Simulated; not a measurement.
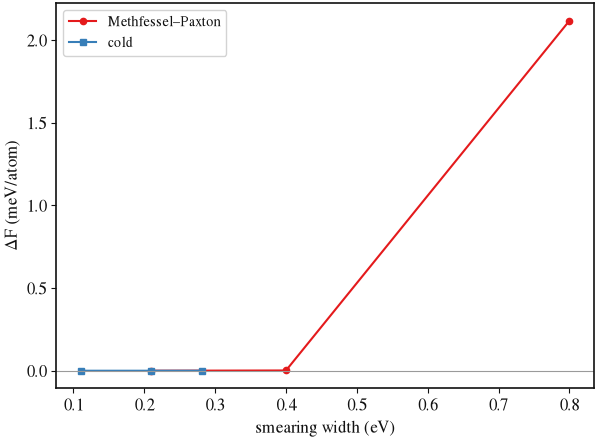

Free energy against smearing width for several smearing schemes.
System: TiO2 (C2/c, 6 atoms in the cell).
Method: DFT LDA, scalar-relativistic, plane waves, PAW; cutoff 420 eV, 8×8×6 k-mesh.
ΔF is counted from the tetrahedron result.

> How far does each scheme shift the free energy at its largest width?

Methfessel–Paxton smearing: 2.1 meV/atom at 0.8 eV. Cold smearing: within 1 meV/atom of zero at 0.282 eV.

Time and hardware: 7 timed runs behind this (LDA single point; inputs of 6 atoms) took 5.8 to 17 s of wall time each (median 7.1 s), on one thread of virtual AMD Turin (Zen 5). The hosts were shared, and the program was a development build.
